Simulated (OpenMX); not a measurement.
**Energy of MoP along an even scaling of the cell**

System: MoP (2 atoms in the cell).
Method: Kohn-Sham DFT of a periodic cell, PBE, OpenMX 2013 PBE set, no spin polarisation (OpenMX 3.8.5).

The 7 runs differ only in the geometry, by an even scaling of the cell at fixed fractional positions. The structure derives from an entry of the Crystallography Open Database.

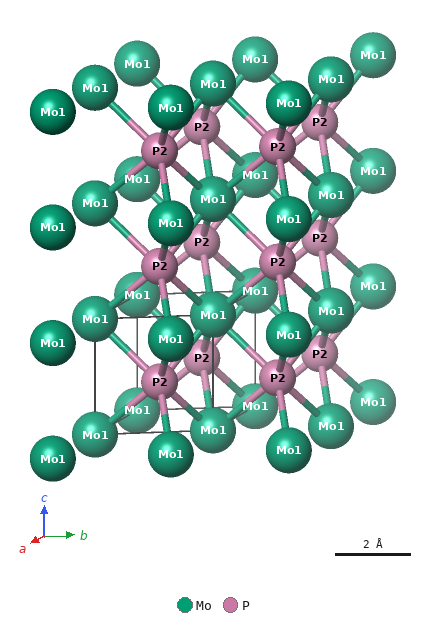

Figure 1. The structure of run 4 (ball-and-stick view of the cell of the calculation, repeated 2 × 2 × 3, seen slightly off an axis; atoms are numbered from 1 in the order of the input). An atom can appear more than once, as a periodic image.

**Input of run 4**
```
System.CurrrentDirectory             ./
System.Name                          MoP
DATA.PATH                            ./DFT_DATA13
level.of.stdout                      1
level.of.fileout                     0
Species.Number                       2
<Definition.of.Atomic.Species
  Mo  Mo7.0-s3p2d1           Mo_PBE13
  P   P7.0-s2p2d1            P_PBE13
Definition.of.Atomic.Species>

Atoms.Number                         2
Atoms.SpeciesAndCoordinates.Unit     FRAC
<Atoms.SpeciesAndCoordinates
    1  Mo    0.0000000000    0.0000000000    0.0000000000   7.000  7.000
    2  P     0.3333333333    0.6666666667    0.5000000000   2.500  2.500
Atoms.SpeciesAndCoordinates>

Atoms.UnitVectors.Unit               Ang
<Atoms.UnitVectors
     3.2230000000    0.0000000000    0.0000000000
    -1.6115000000    2.7911998764    0.0000000000
     0.0000000000    0.0000000000    3.1910000000
Atoms.UnitVectors>

scf.XcType                           GGA-PBE
scf.SpinPolarization                 off
scf.ElectronicTemperature            580.226
scf.energycutoff                     400.0
scf.maxIter                          100
scf.EigenvalueSolver                 band
scf.Kgrid                            11 11 9
scf.Mixing.Type                      rmm-diisk
scf.Init.Mixing.Weight               0.05
scf.Min.Mixing.Weight                0.001
scf.Max.Mixing.Weight                0.3
scf.Mixing.History                   25
scf.Mixing.StartPulay                8
scf.criterion                        1.0e-8
scf.stress.tensor                    on
MD.Type                              nomd
Band.dispersion                      on
Band.Nkpath                          9
<Band.kpath
    7   0.000000  0.000000  0.000000    0.500000  0.000000  0.000000  G M
    4   0.500000  0.000000  0.000000    0.333333  0.333333  0.000000  M K
    9   0.333333  0.333333  0.000000    0.000000  0.000000  0.000000  K G
    6   0.000000  0.000000  0.000000    0.000000  0.000000  0.500000  G A
    7   0.000000  0.000000  0.500000    0.500000  0.000000  0.500000  A L
    4   0.500000  0.000000  0.500000    0.333333  0.333333  0.500000  L H
    9   0.333333  0.333333  0.500000    0.000000  0.000000  0.500000  H A
    6   0.500000  0.000000  0.500000    0.500000  0.000000  0.000000  L M
    6   0.333333  0.333333  0.000000    0.333333  0.333333  0.500000  K H
Band.kpath>
```

Command:
```bash
openmx MoP.dat -nt 1 > MoP.std
```

Run 2 has the same physical settings and fractional positions; its lattice vectors (Å) are:
```
   3.179441    0.000000    0.000000
  -1.589720    2.753476    0.000000
   0.000000    0.000000    3.147873
```

**Results, with one run withheld**

| run | volume per atom (Å³) | free energy per atom, from the lowest run given (meV) |
| --- | --- | --- |
| 1 | 13.492 | 85.08 |
| 2 | 13.779 | ? |
| 3 | 14.066 | 22.72 |
| 4 | 14.353 | 7.01 |
| 5 | 14.640 | 0.00 |
| 6 | 14.927 | 0.98 |
| 7 | 15.214 | 9.36 |

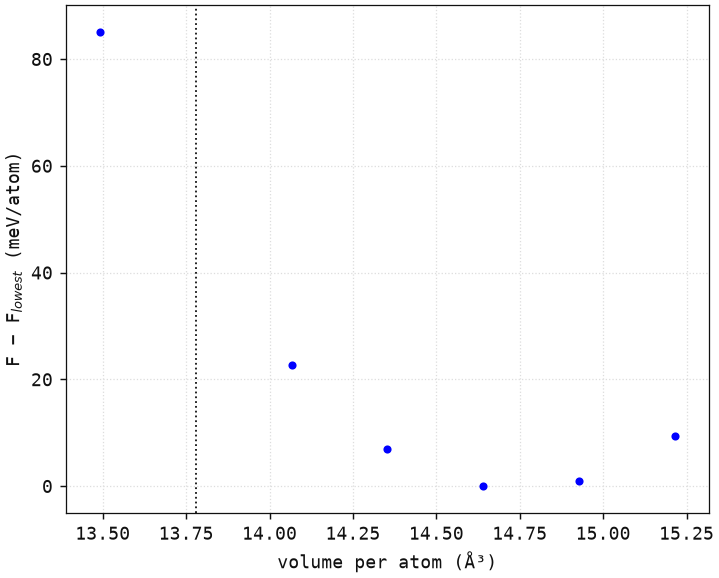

Figure 2. Free energy per atom of the runs given; the dotted line marks run 2.

Fit the runs given and predict run 2.

A cubic polynomial in V^(−2/3) (the Birch–Murnaghan form), fitted to the 6 runs given, misses them by at most 0.07 meV per atom. With x = V^(−2/3) − 0.16872 Å⁻², it reads F = 4.2563 + 3982.9 x + 8.3285e+05 x² + 6.5883e+05 x³ (meV per atom). At run 2 it gives 48.46 meV per atom, and the run itself gives 48.37. The fit has its minimum at 14.743 Å³ per atom, where V d²F/dV² gives 221 GPa. Cell shape and fractional positions are held, so this is the stiffness under even scaling; the relaxed bulk modulus wasn't computed.

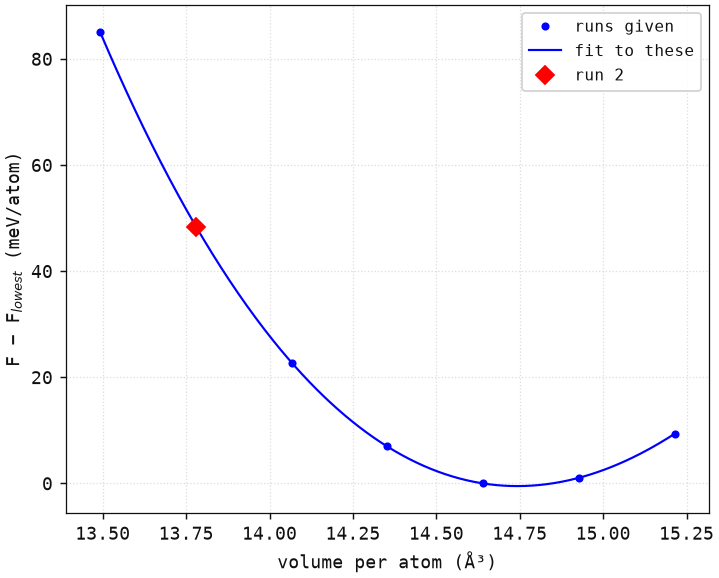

Figure 3. The fit and the withheld run.

**Some lines of the output (run 2)**
```
[...]
  Cell_Volume =    185.971240191101 (Bohr^3)
        Total energy (Hartree) at MD = 1
   kloop=0
   kloop=1
   kloop=544
```

Notes: With a small basis of atomic orbitals these values can differ much from converged plane-wave results.

Wall time of the runs with 2 atoms in the input: PBE single point (6 runs), 84 s to 1.7 min each; PBE band structure, 2 min. They ran on one thread of Intel Xeon 6975P-C (Granite Rapids). Each time covers all that its run computed. The hosts were shared with other jobs, which can slow a run.
